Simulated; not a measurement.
# ZrSeS: what the fields show

```
Zr Se S
1.0
     1.88844   -3.28660    0.00010
     3.80935    0.01875    0.00701
     0.01166    0.00655    6.35303
Zr Se S
1 1 1
Direct
  0.65644 0.68516 0.01065
  0.30556 0.30376 0.75069
  0.03800 0.01109 0.23866
```

Space group P1; a structure from a database of computed crystals, not necessarily the ambient phase; changed on purpose from its base cell (all atoms moved at random, cell strained at random); not relaxed (largest force 1.0 eV/Å); computed pressure about −3 GPa in this cell.

These are results of DFT PBE, scalar-relativistic, plane waves, PAW, not measurements.

In a PAW calculation such maps are meaningful between the atoms, not at the nuclei.

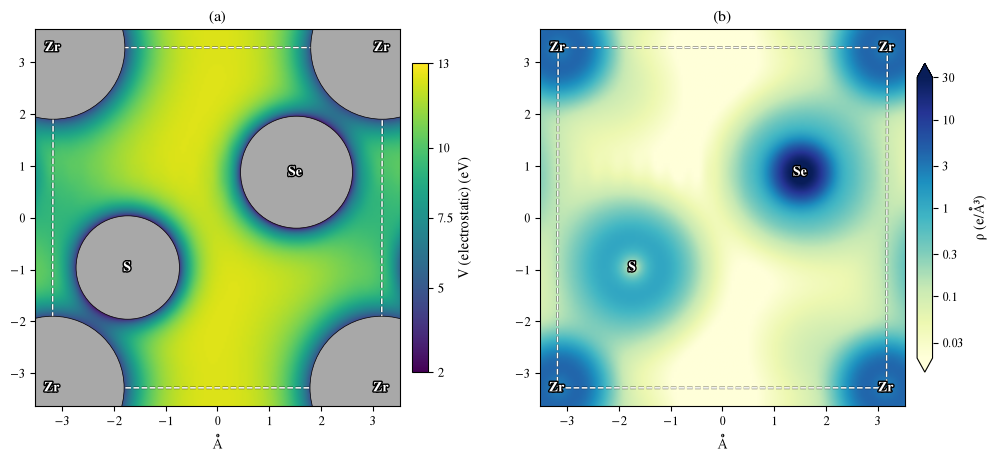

Figure 1. (a) electrostatic potential (local pseudopotential plus Hartree) felt by an electron; (b) valence electron density on the (11̄0) plane of the conventional cell. Grey discs cover the atomic cores in the potential map.

> What do the fields say about this system?

The section cuts through Zr, Se and S sites.
Zr–S (2.74 Å): the density is about 0.32 e/Å³ at the midpoint.
Zr–Se (2.92 Å): ρ is about 0.27 e/Å³ halfway.
Between the atoms the lowest density in this plane is 0.007 e/Å³.
Outside the cores the potential energy rises away from the atoms and is highest about 2.1 Å from the nearest atoms; its zero is arbitrary.

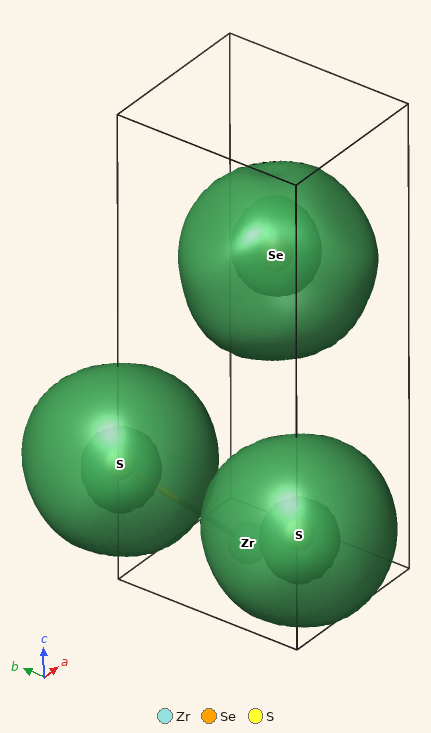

Figure 2. Isosurface of the ELF at 0.7 (green), seen at an oblique angle. Core shells and regions of very low density are left out. Sticks mark near contacts.

> Where are the electrons localised?

The surface consists of one region wrapped around S (its valence shell) and one region wrapped around Se (its valence shell), counted in one cell of 3 atoms. Regions shared between cells count once.


Zr–S (2.50 Å): the ELF peaks at about 0.85 in the valence shell of S, 0.8 Å from its nucleus, and is about 0.40 at the midpoint. Zr–Se (2.63 Å): the ELF is about 0.50 at the midpoint.

> Does the calculation give a band gap?

It is gapped, with a Kohn–Sham gap of 0.51 eV at the computed k-points (the band edges may lie off the mesh, which would make the gap smaller).

Time and hardware: the PBE single point behind this (3 atoms in its input) took 2 min (wall time) on one thread (processor not recorded). Command: `dft run input.yaml --threads 1 --pin off --max-ram 1331MiB --backend cpu --events-out ev --progress --plain --runs-dir out`. The program was a development build.
